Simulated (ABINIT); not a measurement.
# Ge: what the fields show

Input file:

```
pp_dirpath "./"
pseudos "Ge.upf"

acell 7.5543424031 7.5543424033 12.4710169184
rprim
     1.0000000000     0.0000000000     0.0000000000
    -0.5000000000     0.8660254038     0.0000000000
     0.0000000000     0.0000000000     1.0000000000
ntypat 1
znucl 32
natom 4
typat 1 1 1 1
xred
     0.3280340000     0.6648870000     0.9395880000
     0.6776310000     0.3391870000     0.4332960000
     0.3436270000     0.6705210000     0.5672550000
     0.6731280000     0.3269050000     0.0611730000
chkprim 0
chksymtnons 0
tolsym 1.0e-6

ecut 39.0

kptopt 1
ngkpt 8 8 4
nshiftk 1
shiftk 0.0 0.0 0.0

ixc -116133

nband 34
occopt 3
tsmear 0.00183747

nstep 100
tolvrs 1.0e-10

iomode 3
prtwf 0
prteig 0
prtebands 0
enunit 2
prtden 1
prtvha 1
prtvclmb 1
prtpot 1
prtelf 1
```

Command:

```sh
abinit run.abi > log 2>&1
```

Below, planes, directions and counts refer to the conventional cell (a = 4.00 Å, b = 4.00 Å, c = 6.60 Å, α = 90.00°, β = 90.00°, γ = 120.00°).

Space group P1; a cell that goes back to a database of computed crystals (as listed there, or changed since), not necessarily the ambient phase; not relaxed (largest force 0.6 eV/Å).

Computed with Kohn-Sham DFT of a periodic cell, PBEsol, PseudoDojo NC SR PBEsol v0.4.1 standard (ABINIT).

In a pseudopotential calculation such maps are meaningful between the atoms, not at the nuclei.

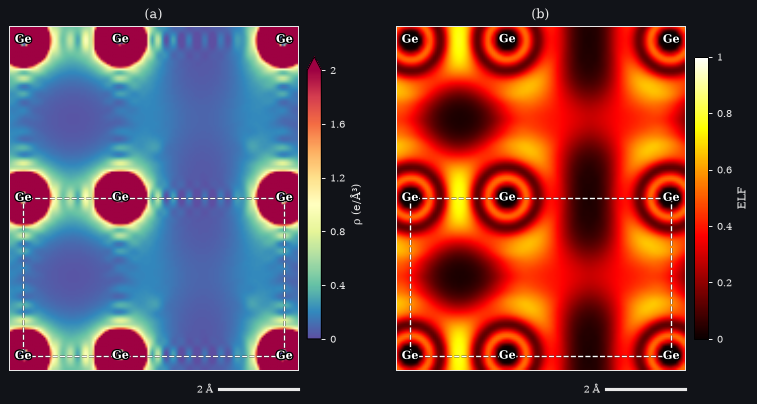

Figure 1. (a) valence electron density; (b) ELF on the (11̄0) plane of the conventional cell.

Q: Read the bonding off the picture.

A: Atoms in the plane: Ge. Ge–Ge (2.46 Å): the density is about 0.65 e/Å³ at the midpoint; the ELF peaks at about 0.75 between the atoms; a covalent bond. The density dies away to nearly zero in the voids.

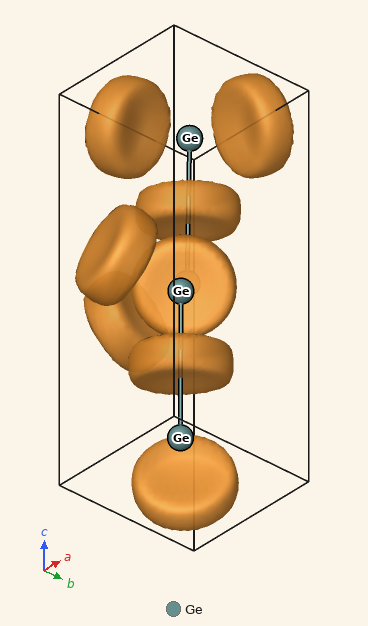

Figure 2. Isosurface of the ELF at 0.55 (orange), seen at an oblique angle. Core shells and regions of very low density are left out. Sticks mark near contacts.

Q: What do the ELF domains correspond to?

A: The surface consists of eight regions between bonded Ge–Ge atoms (shared pairs), counted in one cell of 4 atoms. Regions shared between cells count once.


Ge–Ge (2.41 Å): the ELF peaks at about 0.75 between the atoms, as expected for a covalent bond.

Timing: the PBEsol single point behind this (4 atoms in its input) took 25 min of wall time on one thread of Arm Neoverse V1. The host was shared, so the time is rough.
